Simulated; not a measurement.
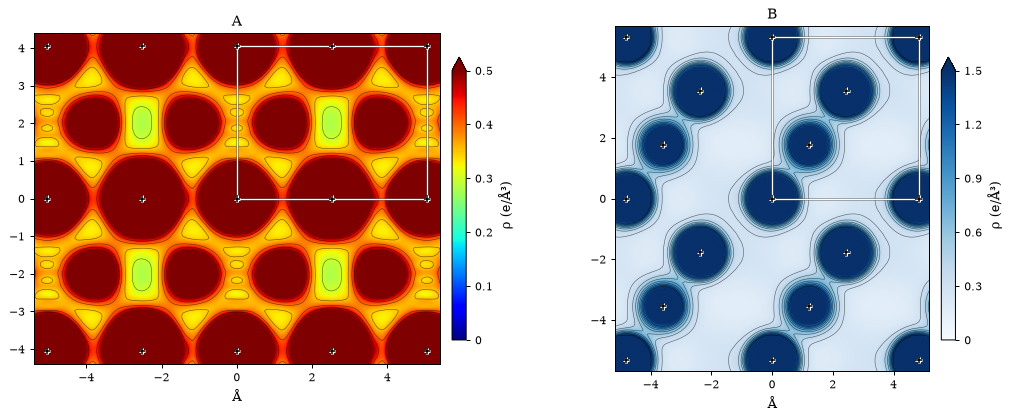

The valence pseudo-density of 2 systems, each on a plane through atoms (crosses mark nuclei in the plane).

Theory: DFT PBEsol, scalar-relativistic, plane waves, PAW.

System 1: Ta$_{2}$N, the (110) plane of the conventional cell. Space group P-3m1; a structure from a database of computed crystals, not necessarily the ambient phase; computed without spin polarisation.

```yaml
crystal:
  lattice:
    - [3.07862, 0.00000, 0.00000]
    - [-1.53931, 2.66616, 0.00000]
    - [0.00000, 0.00000, 4.82326]
  atoms:
    - { symbol: Ta, position: [0.66667, 0.33333, 0.74626] }
    - { symbol: Ta, position: [0.33333, 0.66667, 0.25374] }
    - { symbol: N, position: [0.00000, 0.00000, 0.00000] }
```

System 2: Co$_{3}$W, the (010) plane of the conventional cell. Space group P6₃/mmc; spin-polarised.

```yaml
crystal:
  lattice:
    - [5.04572, 0.00000, 0.00000]
    - [-2.52286, 4.36972, 0.00000]
    - [0.00000, 0.00000, 4.04508]
  atoms:
    - { symbol: Co, position: [0.83824, 0.67648, 0.25000] }
    - { symbol: Co, position: [0.16176, 0.83824, 0.75000] }
    - { symbol: Co, position: [0.32352, 0.16176, 0.25000] }
    - { symbol: Co, position: [0.16176, 0.32352, 0.75000] }
    - { symbol: Co, position: [0.83824, 0.16176, 0.25000] }
    - { symbol: Co, position: [0.67648, 0.83824, 0.75000] }
    - { symbol: W, position: [0.33333, 0.66667, 0.25000] }
    - { symbol: W, position: [0.66667, 0.33333, 0.75000] }
```

> Which map belongs to which system?

Panel A is system 2, Co$_{3}$W: the plane holds Co and W. Co–W (2.52 Å): ρ is about 0.43 e/Å³ halfway. Panel B is system 1, Ta$_{2}$N: the plane holds Ta and N. Ta–N (2.16 Å): ρ is about 0.62 e/Å³ halfway.

Time and hardware: of two timed runs behind this (PBEsol single point; inputs of 3 to 8 atoms), the shorter took 23 s of wall time and the longer 3.6 min, on 1 to 2 threads of Intel Xeon at 2.5 GHz (Skylake/Cascade Lake). Launch command of the longer: `dft run input.yaml --threads 2 --pin off --max-ram 5120MiB --backend cpu --events-out ev --progress --plain --runs-dir out`. The hosts were shared, so the times are rough. The program was a development build.
